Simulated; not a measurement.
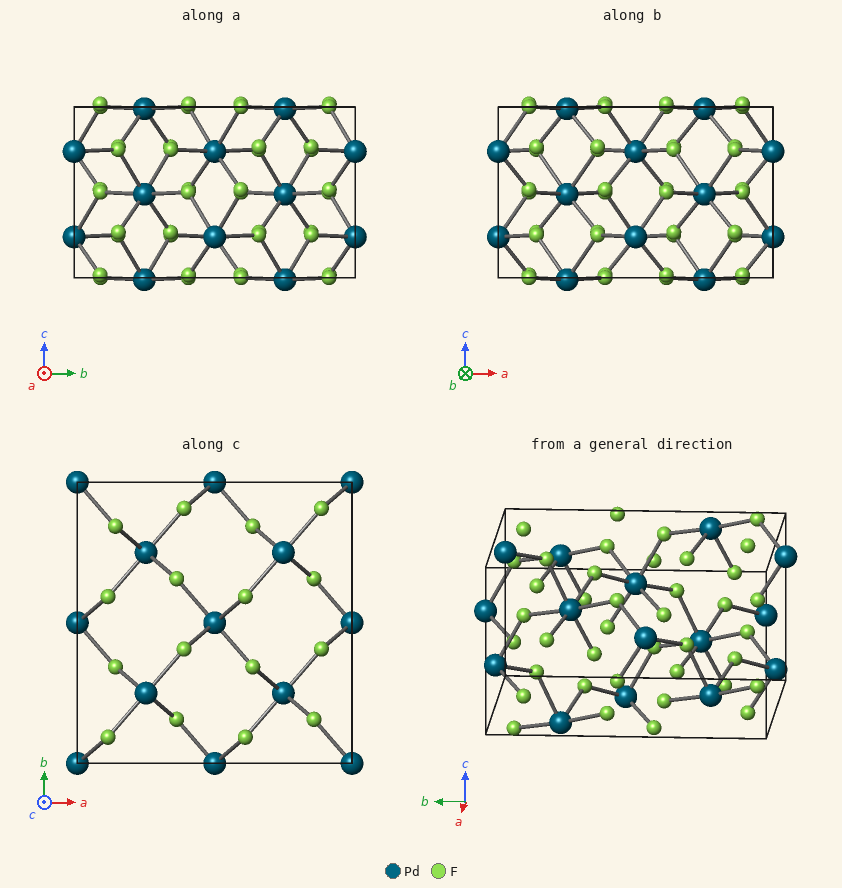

Shown here is a ball-and-stick view of the crystal, taken along the a axis, along the b axis, along the c axis and from a general direction. The conventional unit cell is drawn as a box.

Lattice: a = 9.194 Å, b = 9.416 Å, c = 5.724 Å, α = 90.00°, β = 90.00°, γ = 90.00°.

Connected in the drawing: F–Pd up to 2.39 Å (cut-off distances).

The composition is PdF$_{4}$.

What are the crystal system and the lattice centring?

Face-centred orthorhombic.

What is the coordination of Pd?

Six F in a distorted octahedral arrangement at about 1.9 to 2.0 Å.

In how many dimensions do the bonds extend?

The bonds build a three-dimensional framework.

The model was built from a structure listed in the Materials Project. Earlier steps of the study may have refined or changed the cell and positions. An electronic-structure calculation with the program was run on it.

At this level of theory the cell isn't at rest (compressed, at 5 GPa), so its distances can differ from those at equilibrium, the more so the softer the solid.

Time and hardware: the PBE single point behind this (10 atoms in its input) took 9 s of wall time on one thread of Arm Neoverse V2, with a peak memory of 0.38 GiB. The host was shared, so the time is rough. The program was a development build.
